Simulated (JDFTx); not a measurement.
# KCl (Pm-3m) in JDFTx: single point with LDA

Aim: the single point of KCl with LDA.

All numbers are computed with JDFTx 1.7.0 (patched build); they aren't measurements. Logs are shortened: lines on timing, memory, paths and dates and some standing lists are left out, and cuts for length are marked. The log counts tension as positive stress, the text compression.

### 1 Starting point

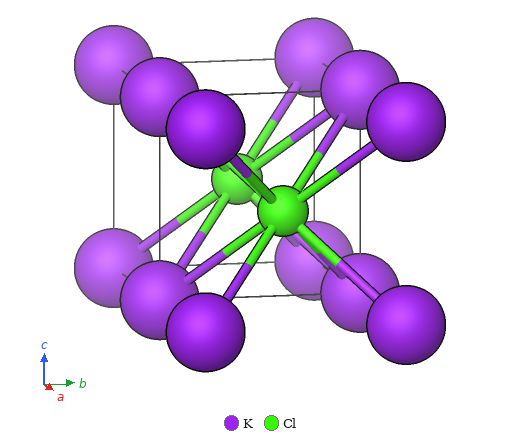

The structure, seen slightly off an axis (potassium purple, chlorine green).

Measurements of this composition are mostly on another form, of space group No. 225.

### 2 Single point, LDA

KCl.in

```
include KCl.lattice
coords-type Lattice
include KCl.ionpos

ion-species pseudo/K.upf
ion-species pseudo/Cl.upf
elec-cutoff 36 288
elec-ex-corr lda-PW
kpoint-folding 7 7 7
elec-smearing Gauss 0.00036749322
elec-n-bands 14
electronic-SCF nIterations 100 energyDiffThreshold 1e-09
electronic-minimize nIterations 30 energyDiffThreshold 1e-7
converge-empty-states yes
forces-output-coords Cartesian

dump-name run.$VAR
dump End Ecomponents EigStats BandEigs Kpoints Forces Stress
```

KCl.lattice

```
lattice \
    7.2550289788     0.0000000000     0.0000000000 \
    0.0000000000     7.2550289788     0.0000000000 \
    0.0000000000     0.0000000000     7.2550289788
```

KCl.ionpos

```
ion K      0.0000000000     0.0000000000     0.0000000000 1
ion Cl     0.5000000000     0.5000000000     0.5000000000 1
```

Potentials or basis: PseudoDojo-SR-LDA-0.4.1-standard with smoothed tails.

Launch:

```bash
$ jdftx -c 1 -i KCl.in -o KCl.out
```

Log:

```text
*************** JDFTx 1.7.0 (patched build) ***************

[... 9 lines left out ...]
---------- Initializing the Grid ----------
R =
[      7.25503            0            0  ]
[            0      7.25503            0  ]
[            0            0      7.25503  ]
unit cell volume = 381.872
G =
[   0.866046          0          0  ]
[          0   0.866046          0  ]
[          0          0   0.866046  ]
Minimum fftbox size, Smin = [  56  56  56  ]
Chosen fftbox size, S = [  56  56  56  ]

---------- Initializing tighter grid for wavefunction operations ----------
R =
[      7.25503            0            0  ]
[            0      7.25503            0  ]
[            0            0      7.25503  ]
unit cell volume = 381.872
G =
[   0.866046          0          0  ]
[          0   0.866046          0  ]
[          0          0   0.866046  ]
Minimum fftbox size, Smin = [  40  40  40  ]
Chosen fftbox size, S = [  40  40  40  ]

---------- Exchange Correlation functional ----------
Initalized Slater LDA exchange.
Initalized Perdew-Wang LDA correlation.

---------- Setting up pseudopotentials ----------
Width of ionic core gaussian charges (only for fluid interactions / plotting) set to 0

Reading pseudopotential file 'pseudo/K.upf':
  'K' pseudopotential, 'SLA  PW   NOGX NOGC' functional
  Generated using ONCVPSP code by D. R. Hamann
  9 valence electrons, 3 orbitals, 6 projectors, 1001 radial grid points, with lMax = 2
    3S    l: 0   occupation:  2.0   eigenvalue: -1.292907
    3P    l: 1   occupation:  6.0   eigenvalue: -0.692317
    4S    l: 0   occupation:  1.0   eigenvalue: -0.089219
  WARNING: large normalization error in atomic orbital 2s (integral: 0.983987).
  Core radius for overlap checks: 1.56 bohrs.

Reading pseudopotential file 'pseudo/Cl.upf':
  'Cl' pseudopotential, 'SLA  PW   NOGX NOGC' functional
  Generated using ONCVPSP code by D. R. Hamann
  7 valence electrons, 2 orbitals, 6 projectors, 1001 radial grid points, with lMax = 2
    3S    l: 0   occupation:  2.0   eigenvalue: -0.760433
    3P    l: 1   occupation:  5.0   eigenvalue: -0.319777
  Core radius for overlap checks: 1.71 bohrs.

Initialized 2 species with 2 total atoms.

Folded 1 k-points by 7x7x7 to 343 k-points.

---------- Setting up k-points, bands, fillings ----------
Reduced to 20 k-points under symmetry.
Computing the number of bands and number of electrons
Calculating initial fillings.
nElectrons:  16.000000   nBands: 14   nStates: 20

----- Setting up reduced wavefunction bases (one per k-point) -----
average nbasis = 3937.752 , ideal nbasis = 3939.719

---------- Setting up ewald sum ----------
Optimum gaussian width for ewald sums = 2.578562 bohr.
Real space sum over 1331 unit cells with max indices [  5  5  5  ]
Reciprocal space sum over 2197 terms with max indices [  6  6  6  ]

---------- Allocating electronic variables ----------
Initializing wave functions:  linear combination of atomic orbitals
Note: number of bands (14) exceeds available atomic orbitals (9)
K pseudo-atom occupations:   s ( 2 1 )  p ( 6 )
Cl pseudo-atom occupations:   s ( 2 )  p ( 5 )
	FillingsUpdate:  mu: +0.251645278  nElectrons: 16.000000
LCAOMinimize: Iter:   0  F: -43.6183858230420469  |grad|_K:       -nan  alpha:  1.000e+00
LCAOMinimize: |grad|_K=-nan. Stopping ...

-------- Electronic minimization -----------
Will mix electronic density at each iteration.
	FillingsUpdate:  mu: +0.251645278  nElectrons: 16.000000
	FillingsUpdate:  mu: +0.237502987  nElectrons: 16.000000
SCF: Cycle:  0   F: -43.592695909269878   dF: +2.569e-02   |Residual|: 1.852e-01   |deigs|: 2.149e-01
	FillingsUpdate:  mu: +0.100000000  nElectrons: 16.000000
SCF: Cycle:  1   F: -43.658244326364134   dF: -6.555e-02   |Residual|: 3.482e-02   |deigs|: 3.552e-02
	FillingsUpdate:  mu: +0.100000000  nElectrons: 16.000000
SCF: Cycle:  2   F: -43.662050638412566   dF: -3.806e-03   |Residual|: 1.196e-02   |deigs|: 9.806e-03
	FillingsUpdate:  mu: +0.100000000  nElectrons: 16.000000
SCF: Cycle:  3   F: -43.662216242462705   dF: -1.656e-04   |Residual|: 3.551e-03   |deigs|: 4.412e-03
	FillingsUpdate:  mu: +0.100000000  nElectrons: 16.000000
SCF: Cycle:  4   F: -43.662237818401096   dF: -2.158e-05   |Residual|: 1.428e-03   |deigs|: 1.446e-03
	FillingsUpdate:  mu: +0.100000000  nElectrons: 16.000000
SCF: Cycle:  5   F: -43.662241669992582   dF: -3.852e-06   |Residual|: 3.074e-04   |deigs|: 4.532e-04
	FillingsUpdate:  mu: +0.100000000  nElectrons: 16.000000
SCF: Cycle:  6   F: -43.662243269515180   dF: -1.600e-06   |Residual|: 1.285e-04   |deigs|: 3.339e-04
	FillingsUpdate:  mu: +0.100000000  nElectrons: 16.000000
SCF: Cycle:  7   F: -43.662243806004525   dF: -5.365e-07   |Residual|: 2.304e-05   |deigs|: 2.577e-04
	FillingsUpdate:  mu: +0.100000000  nElectrons: 16.000000
SCF: Cycle:  8   F: -43.662244150287492   dF: -3.443e-07   |Residual|: 2.456e-05   |deigs|: 1.184e-03
	FillingsUpdate:  mu: +0.100000000  nElectrons: 16.000000
SCF: Cycle:  9   F: -43.662244220326222   dF: -7.004e-08   |Residual|: 3.567e-05   |deigs|: 8.338e-04
	FillingsUpdate:  mu: +0.100000000  nElectrons: 16.000000
SCF: Cycle: 10   F: -43.662244263873724   dF: -4.355e-08   |Residual|: 4.758e-05   |deigs|: 7.738e-04
	FillingsUpdate:  mu: +0.100000000  nElectrons: 16.000000
SCF: Cycle: 11   F: -43.662244275497841   dF: -1.162e-08   |Residual|: 2.543e-05   |deigs|: 2.772e-04
	FillingsUpdate:  mu: +0.100000000  nElectrons: 16.000000
SCF: Cycle: 12   F: -43.662244281585501   dF: -6.088e-09   |Residual|: 3.180e-06   |deigs|: 3.790e-04
	FillingsUpdate:  mu: +0.100000000  nElectrons: 16.000000
SCF: Cycle: 13   F: -43.662244283173578   dF: -1.588e-09   |Residual|: 1.760e-06   |deigs|: 1.491e-04
	FillingsUpdate:  mu: +0.100000000  nElectrons: 16.000000
SCF: Cycle: 14   F: -43.662244284331912   dF: -1.158e-09   |Residual|: 1.171e-06   |deigs|: 2.123e-04
	FillingsUpdate:  mu: +0.100000000  nElectrons: 16.000000
SCF: Cycle: 15   F: -43.662244284517286   dF: -1.854e-10   |Residual|: 2.863e-06   |deigs|: 7.080e-05
	FillingsUpdate:  mu: +0.100000000  nElectrons: 16.000000
SCF: Cycle: 16   F: -43.662244284638625   dF: -1.213e-10   |Residual|: 1.873e-06   |deigs|: 6.157e-05
SCF: Converged (|Delta E|<1.000000e-09 for 2 iters).

Setting wave functions to eigenvectors of Hamiltonian
Converging empty states (this may take a while):
EmptyStates: None of the convergence criteria satisfied.
|deigs|: 4.758e-04

# Stress tensor in Cartesian coordinates [Eh/a0^3]:
[  0.000107694            0            0  ]
[            0  0.000107694            0  ]
[            0            0  0.000107694  ]

# Ionic positions in lattice coordinates:
ion K   0.000000000000000   0.000000000000000   0.000000000000000 1
ion Cl   0.500000000000000   0.500000000000000   0.500000000000000 1

# Forces in Cartesian coordinates:
force K  -0.000000000000000  -0.000000000000000  -0.000000000000000 1
force Cl   0.000000000000000  -0.000000000000000   0.000000000000000 1

# Energy components:
   Eewald =      -32.3839233398717639
       EH =        8.7184160099139483
     Eloc =      -34.4555951223192665
      Enl =        6.5476781420563368
      Exc =      -10.6968053577557889
 Exc_core =        2.7984839345363604
       KE =       15.8095014488015480
-------------------------------------
     Etot =      -43.6622442846386249

IonicMinimize: Iter:   0  F: -43.662244284638625  |grad|_K:  0.000e+00
IonicMinimize: Converged (|grad|_K<1.000000e-04).

#--- Lowdin population analysis ---
# oxidation-state K +0.731
# oxidation-state Cl -0.664

Dumping 'run.eigStats' ...
	eMin: -0.948047 at state 0 ( [ +0.000000 +0.000000 +0.000000 ] spin 0 )
	HOMO: +0.069961 at state 9 ( [ +0.000000 +0.428571 +0.428571 ] spin 0 )
	mu  : +0.100000
	LUMO: +0.231174 at state 0 ( [ +0.000000 +0.000000 +0.000000 ] spin 0 )
	eMax: +0.466062 at state 4 ( [ +0.000000 +0.142857 +0.142857 ] spin 0 )
	HOMO-LUMO gap: +0.161214
	Optical gap  : +0.168145 at state 0 ( [ +0.000000 +0.000000 +0.000000 ] spin 0 )
WARNING: the last solve of the electrons (or of bands or displaced states from it) ended unconverged.
Done!
[note: mu as printed may lie anywhere between the filled and the empty levels]
```

It took 24 s on 1 thread of AMD EPYC 9R45 (Zen 5), shared host; peak memory 0.11 GiB.

What came out:

```
Free energy            : -1188.1102 eV
Pressure               : -3.2 GPa
Band gap on the k mesh : 4.39 eV, indirect (least direct gap 4.58 eV)
Loewdin charges        : K +0.73; Cl -0.66 e
```

Caveat: the empty levels aren't tightly converged; an odd mesh through Γ misses points on the zone boundary, where band edges often lie.
